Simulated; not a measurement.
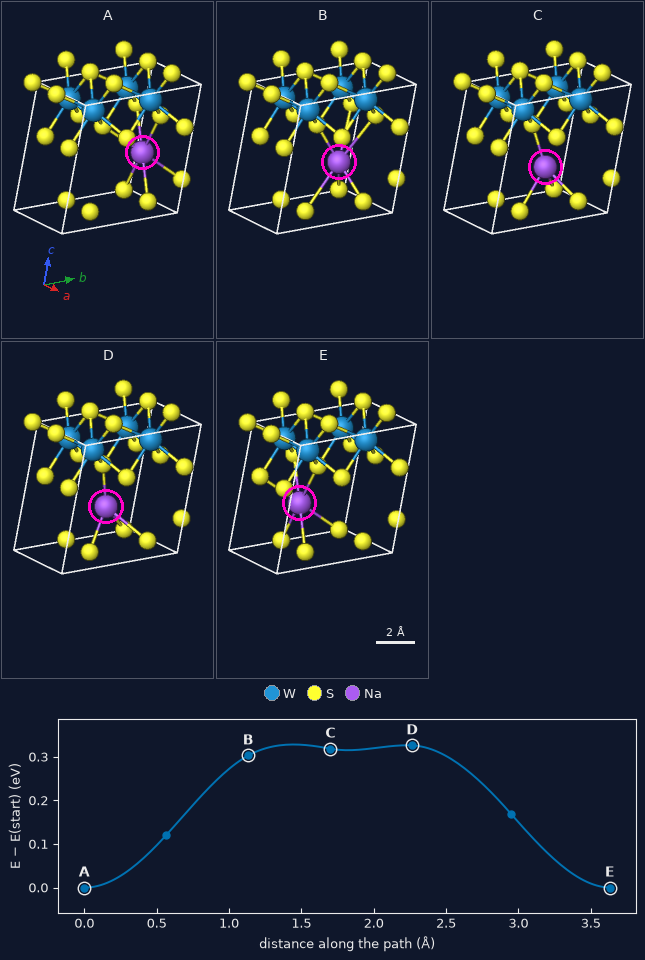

A nudged-elastic-band calculation for a defect cell of composition NaW₄S₈ (cell charge +1) (13 atoms in the cell). Images are numbered from 0 (start) to 6 (end). Frames A to E are images 0, 2, 3, 4, 6. The picture is a ball-and-stick view of the reduced simulation cell (origin moved), seen slightly off an axis. The moving atom is ringed, with any periodic copies. Lengths and directions refer to the drawn axes. Bonds to atoms that aren't drawn are left out.

The calculation used an electronic-structure code, DFT PBE, scalar-relativistic, plane waves, PAW.

Input
```yaml
crystal:
  lattice:
    - [3.1877473235, 5.5213403259, 0.0]
    - [-3.1877473235, 5.5213403259, 0.0]
    - [0.0, 3.6808935506, 7.4744493329]
  atoms:
    - { symbol: W, position: [0.9987463299, 0.9987669233, 0.0034766583] }
    - { symbol: W, position: [0.9968128683, 0.5004353208, 0.0020286614] }
    - { symbol: W, position: [0.5004319469, 0.9968033306, 0.0020360338] }
    - { symbol: W, position: [0.5004082615, 0.5004177363, 0.0020072938] }
    - { symbol: S, position: [0.5953339047, 0.5953207611, 0.2136482975] }
    - { symbol: S, position: [0.5966621076, 0.0959169378, 0.2111682659] }
    - { symbol: S, position: [0.095911567, 0.5966929948, 0.2111507612] }
    - { symbol: S, position: [0.0959454881, 0.0959425724, 0.211220504] }
    - { symbol: S, position: [0.7363266575, 0.736320534, 0.790681131] }
    - { symbol: S, position: [0.7338380101, 0.236022218, 0.7937710863] }
    - { symbol: S, position: [0.236013884, 0.7338758003, 0.7937544306] }
    - { symbol: S, position: [0.2360658822, 0.2360605114, 0.793820656] }
    - { symbol: Na, position: [0.1656549108, 0.1661752776, 0.5037484766] }
total_charge: 1
basis:
  ecutwfc: 420
  xc_grid: 2
kpoints:
  mp_grid: { grid: [3, 3, 3], shift: [0.0, 0.0, 0.0] }
hamiltonian:
  xc: pbe
scf:
  occupations: { method: gaussian, width: 0.02 }
output:
  forces: true
neb:
  images: 5
  f_tol: 0.05
  max_iterations: 70
  order_check: false
  final_atoms:
    - { symbol: W, position: [0.9968128683, 1.0004353208, 0.0020286614] }
    - { symbol: W, position: [0.9987463299, 0.4987669233, 0.0034766583] }
    - { symbol: W, position: [0.5004082615, 1.0004177363, 0.0020072938] }
    - { symbol: W, position: [0.5004319469, 0.4968033306, 0.0020360338] }
    - { symbol: S, position: [0.5966621076, 0.5959169378, 0.2111682659] }
    - { symbol: S, position: [0.5953339047, 0.0953207611, 0.2136482975] }
    - { symbol: S, position: [0.0959454881, 0.5959425724, 0.211220504] }
    - { symbol: S, position: [0.095911567, 0.0966929948, 0.2111507612] }
    - { symbol: S, position: [0.7338380101, 0.736022218, 0.7937710863] }
    - { symbol: S, position: [0.7363266575, 0.236320534, 0.790681131] }
    - { symbol: S, position: [0.2360658822, 0.7360605114, 0.793820656] }
    - { symbol: S, position: [0.236013884, 0.2338758003, 0.7937544306] }
    - { symbol: Na, position: [0.1656549108, -0.3338247224, 0.5037484766] }
```

Command:
```bash
dft run input.yaml --threads 4 --pin off --max-ram 10240MiB --backend cpu --events-out ev --progress --plain --runs-dir out
```

> Describe the mechanism and the energy profile.

The Na atom travels furthest, 3.19 Å from end to end, along −b, on a path that bends up to 0.91 Å away from the straight line. At the highest image its nearest neighbour (S) is 2.50 Å away, against 2.85 Å at the start, and the surrounding atoms stand up to 0.09 Å off the mean of their end positions. The barrier is about 0.33 eV in both directions, with image 4 at the top; the ends have the same energy. The band converged in 12 iterations. The largest component of the band force went from 1.5 to 0.03 eV/Å. The climbing image converged on the top of the path. Its curvatures weren't checked.

Limits of the set-up: the periodic images lie only 6.4 Å apart, so the values are limited by the cell's size; the cell is charged, on a uniform background, and energies carry no finite-size correction.

The run took 14 min on 4 threads of Intel(R) Xeon(R) Processor @ 2.50GHz (Skylake/Cascade Lake), on a shared host, peak memory 1.8 GiB.
